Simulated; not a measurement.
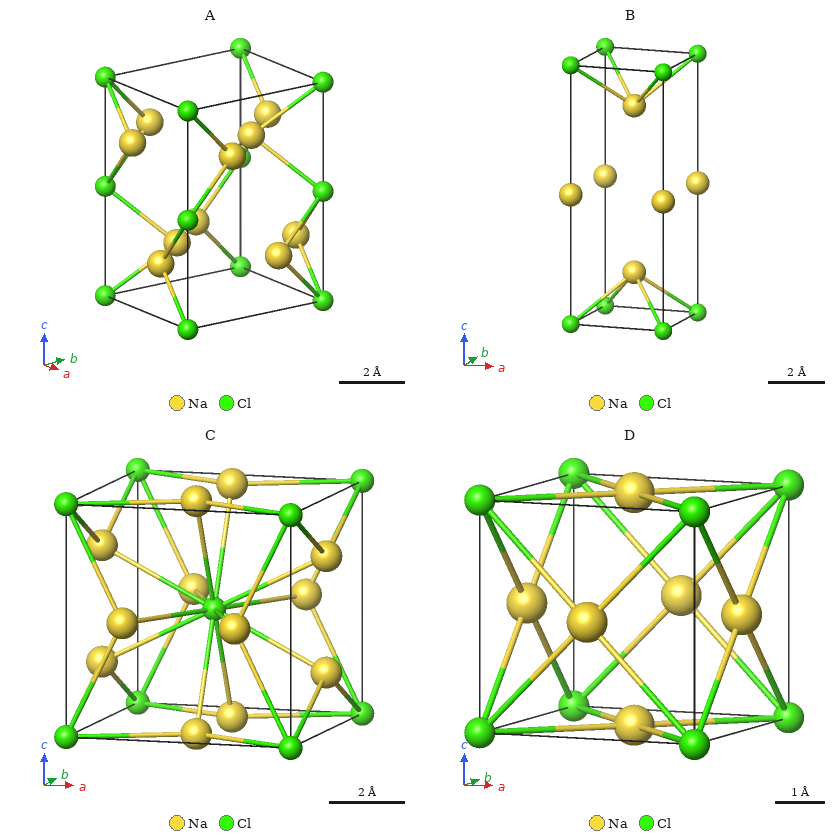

Four structures of Na$_{3}$Cl, each relaxed to rest (conventional cells in solid outline, small ones repeated, each panel with its own scale). Method: DFT PBE, scalar-relativistic, plane waves, PAW, without spin polarisation.

Give the type and space group of each panel.

Answer. A: 8 atoms a cell on a primitive hexagonal lattice, P6_3/mcm; B: 4 atoms a cell on a primitive tetragonal lattice, P4/mmm; C: Cr₃Si (A15) type, Pm-3n; D: Cu₃Au (L1₂) type, Pm-3m.

Which of these is lowest in energy, and how far above it do the others lie?

Answer. B, then A (+18 meV/atom), D (+134 meV/atom) and C (+288 meV/atom), energies at zero smearing.

Collect the results in a table.

Answer.
| panel | structure | E − E(lowest) (meV/atom) | volume (Å³/atom) | gap (eV) |
| --- | --- | --- | --- | --- |
| B | P4/mmm | 0 | 30.0 | metal |
| A | P6_3/mcm | 18 | 34.4 | metal |
| D | Pm-3m | 134 | 28.9 | metal |
| C | Pm-3n | 288 | 31.4 | metal |

Some of these may be structure types tried for this composition rather than known phases, and the most stable form need not be among them. Gaps are taken on the k-mesh, the band path or extra points of each run.

Time and hardware: 4 timed runs behind this (PBE cell relaxation; inputs of 4 to 8 atoms) took 23 to 80 s of wall time each, on one thread of Intel Xeon Platinum 8488C (Sapphire Rapids). Launch command: `dft run input.yaml --threads 1 --pin off --max-ram 2560MiB --backend cpu --events-out ev --progress --plain --runs-dir out`. The hosts were shared, so the times are rough. The program was a development build.
